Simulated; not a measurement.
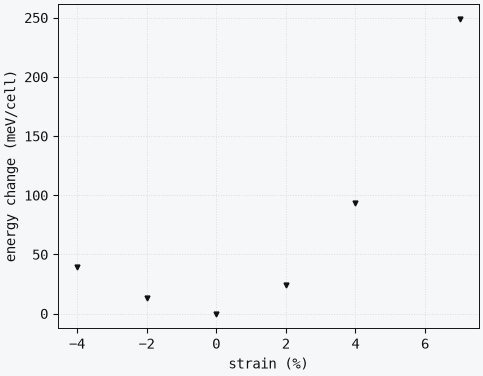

Plotted: energy change against strain for SnS (a slab or sheet, periodic in two directions).

The given structure:
```xyz
4
Lattice="4.0537 0.0000 0.0000 0.0000 4.3815 0.0000 0.0000 0.0000 31.8697" Properties=species:S:1:pos:R:3 pbc="T T T"
Sn    3.0403    2.7051   14.4615
S     1.0134    0.0833   14.8481
S     3.0403    2.2741   17.0216
Sn    1.0134    0.5144   17.4082
```

Computed with an electronic-structure code: a free-standing sheet under strain in its plane, atoms relaxed at each strain, energy counts from the given unstrained cell, the sheet is isolated along c, plane waves with PAW datasets, Γ-centred k mesh. Level: PBE with D3(BJ), no spin polarisation.

| setting | value |
| --- | --- |
| wave cutoff | 420 eV |
| k mesh | 8×6×1 |
| occupations | Gaussian |
| smearing width | 0.02 eV |
| boundary | isolated |
| strain kind | biaxial |

Does the undistorted structure sit at the bottom of the curve?

Yes: the energy rises on both sides of the starting structure, which is therefore a minimum along this path.

Limits of the calculation: gap smaller between mesh points.

Wall time of the runs with 4 atoms in the input: PBE+D3(BJ) relaxation (5 runs), 77 s to 1.7 min each on 2 threads of Arm Neoverse V1; PBE+D3(BJ) cell relaxation, 1.7 min on 2 threads of AMD EPYC 7R43 (Zen 3). The times give a sense of scale, and aren't a controlled comparison. The hosts were shared with other jobs. The program was a development build.
